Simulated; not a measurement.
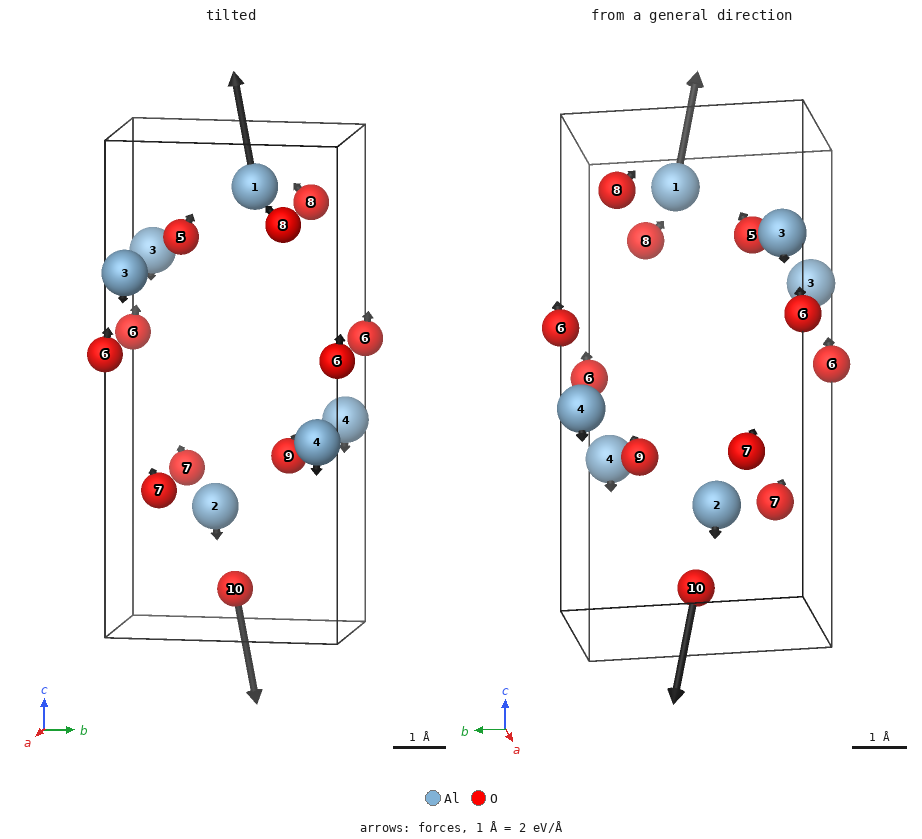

Spheres-only representation of a periodic structure, projected slightly off an axis and from a general direction. The simulation cell is drawn as a box. The arrows are the computed forces on the atoms.

System: Al2O3. All computed values are from DFT r2SCAN, scalar-relativistic, plane waves, PAW. Settings: a basis cut at 500 eV, a 7×5×3 k-point grid, Gaussian smearing of 0.05 eV, no spin polarisation.

Do the forces show a relaxed structure?

No. The atoms still feel forces of up to about 4 eV/Å, far above a usual threshold of 0.01 to 0.03 eV/Å.

It goes back to a structure listed in the Materials Project. The crystal was then opened or pressed together across a cut. An electronic-structure calculation with the program was run on it.

Time and hardware: the r2SCAN single point behind this (10 atoms in its input) took 16 s of wall time on 2 threads of Arm Neoverse V2, with a peak memory of 0.6 GiB. The host was shared, so the time is rough. The program was a development build.
